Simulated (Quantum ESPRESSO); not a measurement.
Single-point calculation of AlN (part 3 of 3)

Continued. System: AlN (F-43m, 2 atoms in the cell). Method: Kohn-Sham DFT of a periodic cell, r2SCAN-X, SG15 PBE 1.2, no spin polarisation (Quantum ESPRESSO 7.5); cutoff 1197.3 eV, 4×4×4 k-mesh, fixed occupations. The structure derives from a Materials Project entry.

Geometry of the input (Å; fractional positions):
```
0.0000  2.1840  2.1840
2.1840  0.0000  2.1840
2.1840  2.1840  0.0000
Al 0.0000  0.0000  0.0000
N  0.2500  0.2500  0.2500
```

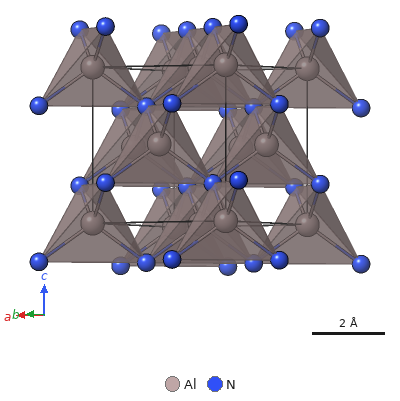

Fig. 1: The input geometry (polyhedral view of the cell 4 times as large as that of the calculation, set on its symmetry axes, seen at an oblique angle; polyhedra are completed across the faces of the cell). An atom can appear more than once, as a periodic image.

## Log, continued
```
          k = 0.0000 0.3536 0.0000 (  1964 PWs)   bands (ev):

   -95.8225 -54.5991 -54.5953 -54.5953  -6.0776   5.9102   7.9028   7.9028
    15.9076  20.5171  21.6899  24.6013

          k =-0.5303-0.1768 0.5303 (  1961 PWs)   bands (ev):

   -95.8221 -54.6034 -54.5983 -54.5965  -4.9108   3.9961   6.5209   7.6843
    15.8450  20.1828  22.5217  23.8215

          k =-0.3536 0.0000 0.3536 (  1959 PWs)   bands (ev):

   -95.8221 -54.6018 -54.5985 -54.5949  -5.3026   4.4142   6.3642   8.3770
    17.9020  19.3796  22.0205  22.7607

          k = 0.0000 0.0000 0.3536 (  1964 PWs)   bands (ev):

   -95.8225 -54.5991 -54.5953 -54.5953  -6.0776   5.9102   7.9028   7.9028
    15.9076  20.5171  21.6900  24.6013

          k = 0.1768 0.1768 0.1768 (  1955 PWs)   bands (ev):

   -95.8227 -54.5992 -54.5939 -54.5939  -6.3570   5.5381   8.6478   8.6478
    16.4007  21.3079  22.6753  22.6753

          k =-0.3536-0.3536 0.7071 (  1959 PWs)   bands (ev):

   -95.8221 -54.6018 -54.5985 -54.5949  -5.3026   4.4142   6.3642   8.3770
    17.9020  19.3796  22.0205  22.7607

          k =-0.1768-0.1768 0.5303 (  1961 PWs)   bands (ev):

   -95.8221 -54.6034 -54.5983 -54.5965  -4.9108   3.9961   6.5209   7.6843
    15.8450  20.1828  22.5217  23.8215

          k =-0.5303 0.5303-0.1768 (  1961 PWs)   bands (ev):

   -95.8221 -54.6033 -54.5983 -54.5965  -4.9108   3.9961   6.5209   7.6843
    15.8450  20.1828  22.5217  23.8215

          k =-0.3536 0.7071-0.3536 (  1959 PWs)   bands (ev):

   -95.8221 -54.6018 -54.5985 -54.5949  -5.3026   4.4142   6.3642   8.3770
    17.9020  19.3796  22.0205  22.7608

          k =-0.8839 0.1768 0.1768 (  1961 PWs)   bands (ev):

   -95.8221 -54.6034 -54.5983 -54.5964  -4.9108   3.9962   6.5209   7.6842
    15.8450  20.1828  22.5217  23.8215

          k =-0.7071 0.3536 0.0000 (  1964 PWs)   bands (ev):

   -95.8218 -54.6021 -54.6005 -54.5982  -4.5010   5.0349   5.3496   6.1980
    15.9763  21.6876  22.2528  22.6471

          k =-0.3536 0.3536 0.0000 (  1959 PWs)   bands (ev):

   -95.8221 -54.6018 -54.5985 -54.5949  -5.3026   4.4142   6.3642   8.3770
    17.9020  19.3796  22.0205  22.7608

          k =-0.1768 0.5303-0.1768 (  1961 PWs)   bands (ev):

   -95.8221 -54.6034 -54.5983 -54.5965  -4.9108   3.9961   6.5209   7.6843
    15.8450  20.1828  22.5217  23.8215

          k =-0.7071 0.0000 0.3536 (  1964 PWs)   bands (ev):

   -95.8218 -54.6021 -54.6005 -54.5981  -4.5010   5.0349   5.3496   6.1980
    15.9763  21.6876  22.2528  22.6471

          k =-0.5303 0.1768 0.1768 (  1961 PWs)   bands (ev):

   -95.8221 -54.6034 -54.5983 -54.5964  -4.9108   3.9961   6.5209   7.6842
    15.8450  20.1828  22.5217  23.8215

          k = 0.3536-0.3536-0.3536 (  1946 PWs)   bands (ev):

   -95.8226 -54.6054 -54.5952 -54.5951  -5.1832   2.8878   8.4199   8.4200
    17.4225  20.1212  21.3553  21.3554

          k = 0.5303-0.1768-0.5303 (  1961 PWs)   bands (ev):

   -95.8221 -54.6034 -54.5983 -54.5965  -4.9108   3.9961   6.5209   7.6843
    15.8450  20.1828  22.5217  23.8215

          k = 0.0000-0.7071 0.0000 (  1964 PWs)   bands (ev):

   -95.8223 -54.6050 -54.5981 -54.5981  -4.5484   3.8419   7.0817   7.0817
    13.1568  18.7626  24.5575  26.4264

          k = 0.5303-0.5303-0.1768 (  1961 PWs)   bands (ev):

   -95.8221 -54.6034 -54.5982 -54.5965  -4.9108   3.9961   6.5209   7.6843
    15.8450  20.1828  22.5216  23.8215

          k = 0.7071-0.3536-0.3536 (  1959 PWs)   bands (ev):

   -95.8221 -54.6018 -54.5985 -54.5949  -5.3026   4.4142   6.3642   8.3770
    17.9020  19.3796  22.0205  22.7607

          k = 0.1768-0.8839 0.1768 (  1961 PWs)   bands (ev):

   -95.8221 -54.6034 -54.5982 -54.5965  -4.9108   3.9962   6.5209   7.6843
    15.8450  20.1828  22.5216  23.8215

          k = 0.3536-0.7071 0.0000 (  1964 PWs)   bands (ev):

   -95.8218 -54.6021 -54.6005 -54.5982  -4.5010   5.0349   5.3496   6.1980
    15.9763  21.6876  22.2528  22.6471

          k = 0.0000 0.0000-0.7071 (  1964 PWs)   bands (ev):

   -95.8223 -54.6050 -54.5981 -54.5981  -4.5484   3.8419   7.0817   7.0818
    13.1568  18.7626  24.5575  26.4264

          k = 0.1768 0.1768-0.8839 (  1961 PWs)   bands (ev):

   -95.8221 -54.6034 -54.5983 -54.5965  -4.9108   3.9962   6.5209   7.6843
    15.8450  20.1828  22.5217  23.8215

          k =-0.3536-0.3536-0.3536 (  1946 PWs)   bands (ev):

   -95.8226 -54.6054 -54.5952 -54.5951  -5.1832   2.8878   8.4199   8.4199
    17.4225  20.1212  21.3553  21.3553

     highest occupied, lowest unoccupied level (ev):     8.9076   13.1568

!    total energy              =    -158.61014072 Ry
     estimated scf accuracy    <       0.00010610 Ry

     convergence has been achieved in   2 iterations

     Using ACE for calculation of exact exchange
     ACE projected onto    12 (nbndproj) and applied to    12 (nbnd) bands

     total energy              =    -158.61014296 Ry
     Harris-Foulkes estimate   =    -158.61014835 Ry
     est. exchange err (dexx)  =       0.00000224 Ry
     - averaged Fock potential =       1.97404014 Ry
     + Fock energy (ACE)       =      -0.98668175 Ry

     scf convergence threshold =          2.2E-07 Ry

     EXX: now go back to refine exchange calculation

     Self-consistent Calculation

     iteration #  1     ecut=    88.00 Ry     beta= 0.50
     Davidson diagonalization with overlap
     ethr =  6.02E-06,  avg # of iterations =  1.0

     Threshold (ethr) on eigenvalues was too large:
     Diagonalizing with lowered threshold

     Davidson diagonalization with overlap
     ethr =  1.66E-07,  avg # of iterations =  1.0

     total energy              =    -158.61014427 Ry
     estimated scf accuracy    <       0.00003164 Ry

     iteration #  2     ecut=    88.00 Ry     beta= 0.50
     Davidson diagonalization with overlap
     ethr =  1.98E-07,  avg # of iterations =  1.1

     total energy              =    -158.61014611 Ry
     estimated scf accuracy    <       0.00000226 Ry

     iteration #  3     ecut=    88.00 Ry     beta= 0.50
     Davidson diagonalization with overlap
     ethr =  1.42E-08,  avg # of iterations =  1.0

     total energy              =    -158.61014618 Ry
     estimated scf accuracy    <       0.00000037 Ry

     iteration #  4     ecut=    88.00 Ry     beta= 0.50
     Davidson diagonalization with overlap
     ethr =  2.34E-09,  avg # of iterations =  1.0

     End of self-consistent calculation

          k = 0.0000 0.0000 0.0000 (  1917 PWs)   bands (ev):

   -95.8619 -54.6214 -54.6214 -54.6214  -7.2106   8.9143   8.9143   8.9143
    13.9740  23.0488  23.0488  23.0488

          k = 0.1768 0.1768-0.1768 (  1955 PWs)   bands (ev):

   -95.8610 -54.6276 -54.6223 -54.6223  -6.3523   5.5415   8.6542   8.6542
    16.4028  21.3076  22.6725  22.6725

          k =-0.3536-0.3536 0.3536 (  1946 PWs)   bands (ev):

   -95.8609 -54.6338 -54.6236 -54.6236  -5.1773   2.8890   8.4261   8.4261
    17.4215  20.1248  21.3527  21.3527

          k = 0.1768-0.1768 0.1768 (  1955 PWs)   bands (ev):

   -95.8610 -54.6276 -54.6223 -54.6223  -6.3523   5.5415   8.6542   8.6542
    16.4028  21.3076  22.6725  22.6725

          k = 0.3536 0.0000 0.0000 (  1964 PWs)   bands (ev):

   -95.8607 -54.6275 -54.6237 -54.6237  -6.0727   5.9141   7.9083   7.9083
    15.9087  20.5143  21.6903  24.6001

          k =-0.1768-0.5303 0.5303 (  1961 PWs)   bands (ev):

   -95.8604 -54.6317 -54.6266 -54.6249  -4.9047   3.9981   6.5248   7.6895
    15.8445  20.1836  22.5224  23.8204

          k = 0.0000-0.3536 0.3536 (  1959 PWs)   bands (ev):

   -95.8604 -54.6302 -54.6269 -54.6233  -5.2969   4.4166   6.3680   8.3830
    17.9035  19.3796  22.0213  22.7588

          k =-0.3536 0.3536-0.3536 (  1946 PWs)   bands (ev):

   -95.8609 -54.6338 -54.6236 -54.6236  -5.1773   2.8890   8.4261   8.4261
    17.4215  20.1248  21.3527  21.3527

          k =-0.1768 0.5303-0.5303 (  1961 PWs)   bands (ev):

   -95.8604 -54.6317 -54.6266 -54.6249  -4.9047   3.9981   6.5248   7.6895
    15.8445  20.1836  22.5224  23.8204

          k =-0.7071 0.0000 0.0000 (  1964 PWs)   bands (ev):

   -95.8606 -54.6334 -54.6265 -54.6265  -4.5419   3.8441   7.0864   7.0864
    13.1547  18.7600  24.5617  26.4269

          k =-0.1768 0.1768 0.1768 (  1955 PWs)   bands (ev):

   -95.8610 -54.6276 -54.6223 -54.6223  -6.3523   5.5415   8.6542   8.6542
    16.4028  21.3076  22.6725  22.6725

          k = 0.0000 0.3536 0.0000 (  1964 PWs)   bands (ev):

   -95.8607 -54.6275 -54.6237 -54.6237  -6.0727   5.9141   7.9083   7.9083
    15.9087  20.5143  21.6903  24.6001

          k =-0.5303-0.1768 0.5303 (  1961 PWs)   bands (ev):

   -95.8604 -54.6317 -54.6266 -54.6249  -4.9047   3.9981   6.5248   7.6895
    15.8445  20.1836  22.5224  23.8204

          k =-0.3536 0.0000 0.3536 (  1959 PWs)   bands (ev):

   -95.8604 -54.6302 -54.6269 -54.6233  -5.2969   4.4166   6.3680   8.3830
    17.9035  19.3796  22.0213  22.7588

          k = 0.0000 0.0000 0.3536 (  1964 PWs)   bands (ev):

   -95.8607 -54.6275 -54.6237 -54.6237  -6.0727   5.9141   7.9083   7.9083
    15.9087  20.5143  21.6903  24.6001

          k = 0.1768 0.1768 0.1768 (  1955 PWs)   bands (ev):

   -95.8610 -54.6276 -54.6223 -54.6223  -6.3523   5.5415   8.6542   8.6542
    16.4028  21.3076  22.6725  22.6725

          k =-0.3536-0.3536 0.7071 (  1959 PWs)   bands (ev):

   -95.8604 -54.6302 -54.6269 -54.6233  -5.2969   4.4166   6.3680   8.3830
    17.9035  19.3796  22.0213  22.7588

          k =-0.1768-0.1768 0.5303 (  1961 PWs)   bands (ev):

   -95.8604 -54.6317 -54.6266 -54.6249  -4.9047   3.9981   6.5248   7.6895
    15.8445  20.1836  22.5224  23.8204

          k =-0.5303 0.5303-0.1768 (  1961 PWs)   bands (ev):

   -95.8604 -54.6317 -54.6266 -54.6249  -4.9047   3.9981   6.5248   7.6895
    15.8445  20.1836  22.5224  23.8204

          k =-0.3536 0.7071-0.3536 (  1959 PWs)   bands (ev):

   -95.8604 -54.6302 -54.6269 -54.6233  -5.2969   4.4166   6.3680   8.3830
    17.9035  19.3796  22.0213  22.7588

          k =-0.8839 0.1768 0.1768 (  1961 PWs)   bands (ev):

   -95.8604 -54.6317 -54.6266 -54.6249  -4.9047   3.9981   6.5248   7.6895
    15.8445  20.1836  22.5224  23.8204

          k =-0.7071 0.3536 0.0000 (  1964 PWs)   bands (ev):

   -95.8601 -54.6305 -54.6289 -54.6265  -4.4944   5.0374   5.3529   6.2009
    15.9776  21.6904  22.2510  22.6468

          k =-0.3536 0.3536 0.0000 (  1959 PWs)   bands (ev):

   -95.8604 -54.6302 -54.6269 -54.6233  -5.2969   4.4166   6.3680   8.3830
    17.9035  19.3796  22.0213  22.7588

          k =-0.1768 0.5303-0.1768 (  1961 PWs)   bands (ev):

   -95.8604 -54.6317 -54.6266 -54.6249  -4.9047   3.9981   6.5248   7.6895
    15.8445  20.1836  22.5224  23.8204

          k =-0.7071 0.0000 0.3536 (  1964 PWs)   bands (ev):

   -95.8601 -54.6305 -54.6289 -54.6265  -4.4944   5.0374   5.3529   6.2009
    15.9776  21.6904  22.2510  22.6468

          k =-0.5303 0.1768 0.1768 (  1961 PWs)   bands (ev):

   -95.8604 -54.6317 -54.6266 -54.6249  -4.9047   3.9981   6.5248   7.6895
    15.8445  20.1836  22.5224  23.8204

          k = 0.3536-0.3536-0.3536 (  1946 PWs)   bands (ev):

   -95.8609 -54.6338 -54.6236 -54.6236  -5.1773   2.8890   8.4261   8.4261
    17.4215  20.1248  21.3527  21.3527

          k = 0.5303-0.1768-0.5303 (  1961 PWs)   bands (ev):

   -95.8604 -54.6317 -54.6266 -54.6249  -4.9047   3.9981   6.5248   7.6895
    15.8445  20.1836  22.5224  23.8204

          k = 0.0000-0.7071 0.0000 (  1964 PWs)   bands (ev):

   -95.8606 -54.6334 -54.6265 -54.6265  -4.5419   3.8441   7.0864   7.0864
    13.1547  18.7600  24.5617  26.4269

          k = 0.5303-0.5303-0.1768 (  1961 PWs)   bands (ev):

   -95.8604 -54.6317 -54.6266 -54.6249  -4.9047   3.9981   6.5248   7.6895
    15.8445  20.1836  22.5224  23.8204

          k = 0.7071-0.3536-0.3536 (  1959 PWs)   bands (ev):

   -95.8604 -54.6302 -54.6269 -54.6233  -5.2969   4.4166   6.3680   8.3830
    17.9035  19.3796  22.0213  22.7588

          k = 0.1768-0.8839 0.1768 (  1961 PWs)   bands (ev):

   -95.8604 -54.6317 -54.6266 -54.6249  -4.9047   3.9981   6.5248   7.6895
    15.8445  20.1836  22.5224  23.8204

          k = 0.3536-0.7071 0.0000 (  1964 PWs)   bands (ev):

   -95.8601 -54.6305 -54.6289 -54.6265  -4.4944   5.0374   5.3529   6.2009
    15.9776  21.6904  22.2510  22.6468

          k = 0.0000 0.0000-0.7071 (  1964 PWs)   bands (ev):

   -95.8606 -54.6334 -54.6265 -54.6265  -4.5419   3.8441   7.0864   7.0864
    13.1547  18.7600  24.5617  26.4269

          k = 0.1768 0.1768-0.8839 (  1961 PWs)   bands (ev):

   -95.8604 -54.6317 -54.6266 -54.6249  -4.9047   3.9981   6.5248   7.6895
    15.8445  20.1836  22.5224  23.8204

          k =-0.3536-0.3536-0.3536 (  1946 PWs)   bands (ev):

   -95.8609 -54.6338 -54.6236 -54.6236  -5.1773   2.8890   8.4261   8.4261
    17.4215  20.1248  21.3527  21.3527

     highest occupied, lowest unoccupied level (ev):     8.9143   13.1547

!    total energy              =    -158.61014618 Ry
     estimated scf accuracy    <       0.00000001 Ry

     convergence has been achieved in   4 iterations

     Using ACE for calculation of exact exchange
     ACE projected onto    12 (nbndproj) and applied to    12 (nbnd) bands

!!   total energy              =    -158.61014624 Ry
     Harris-Foulkes estimate   =    -158.61014624 Ry
     est. exchange err (dexx)  =       0.00000006 Ry
     - averaged Fock potential =       1.97331716 Ry
     + Fock energy (ACE)       =      -0.98663546 Ry

     EXX self-consistency reached

     Forces acting on atoms (cartesian axes, Ry/au):

     atom    1 type  1   force =     0.00000033   -0.00000010    0.00000034
     atom    2 type  2   force =    -0.00000033    0.00000010   -0.00000034

     Total force =     0.000001     Total SCF correction =     0.000001
     SCF correction compared to forces is large: reduce conv_thr to get better values

=------------------------------------------------------------------------------=
   JOB DONE.
=------------------------------------------------------------------------------=
```

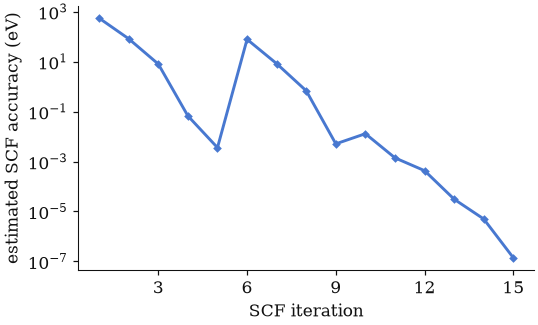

Fig. 2: Convergence of the self-consistent field: estimated SCF accuracy against the iteration. The field takes 15 iterations in all.

## Results in brief

| quantity | value |
| --- | --- |
| outcome | converged |
| space group (tolerance 0.01 Å) | F-43m (216) |
| electrons treated | 16 |
| free energy | −2158.0010 eV |
| gap on the k-point mesh | 4.24 eV |
| largest force (length of the vector) | under 0.001 eV/Å |
| wall time | 4.5 min (CPU time 9.1 min) |
| peak memory | 0.6 GiB |

## Remarks

Further notes kept with the run: potentials made for another functional. Notes on the run: SCF correction compared to forces is large; WARNING: an LDA/GGA functional has been found, but Libxc GGA/mGGA functionals already include the LDA/GGA term. Points of doubt noted for this run: coarse mesh; potentials made for another functional.

Hardware: 2 MPI ranks of Arm Neoverse V1. The host was shared with other jobs.
